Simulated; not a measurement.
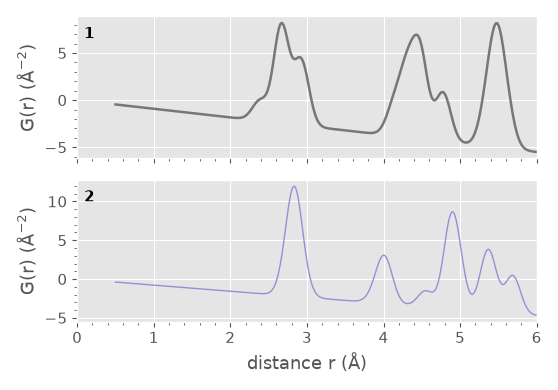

Simulated X-ray pair distribution function, G(r) = R(r)/r − 4πρ₀r, summed over the atomic distances of the structure with each pair weighted by the product of the atomic numbers (X-ray weights at Q = 0); every distance is a Gaussian of σ = 0.10 Å. There is no Q-range truncation.

Candidate structures:

A. 
```
CELL_PARAMETERS angstrom
5.69400 0.00000 0.00000
-2.84700 4.93115 0.00000
0.00000 0.00000 4.55500
ATOMIC_POSITIONS crystal
V 0.84000 0.68000 0.25000
V 0.16000 0.84000 0.75000
V 0.32000 0.16000 0.25000
V 0.16000 0.32000 0.75000
V 0.84000 0.16000 0.25000
V 0.68000 0.84000 0.75000
Sn 0.33333 0.66667 0.25000
Sn 0.66667 0.33333 0.75000
```

B. 
```
CELL_PARAMETERS angstrom
4.78500 0.00000 0.00000
0.00000 4.78500 0.00000
0.00000 0.00000 4.78500
ATOMIC_POSITIONS crystal
V 0.25000 0.00000 0.50000
V 0.50000 0.75000 0.00000
V 0.75000 0.00000 0.50000
V 0.50000 0.25000 0.00000
V 0.00000 0.50000 0.75000
V 0.00000 0.50000 0.25000
Ge 0.00000 0.00000 0.00000
Ge 0.50000 0.50000 0.50000
```

All cells are input geometries of electronic-structure calculations (not necessarily at equilibrium).

### Which PDF belongs to which candidate?

curve 1 is B (V3Ge, first clear peaks at 2.67 Å (V–Ge) and 2.90 Å (V–V)); curve 2 is A (V3Sn, first clear peaks at 2.83 Å (V–Sn, V–V) and 4.00 Å (Sn–Sn, V–V)).

Of two timed runs behind this (inputs of 8 atoms), the shorter took 17 s of wall time and the longer 33 s, on 2 threads (processor not recorded). The program was a development build.
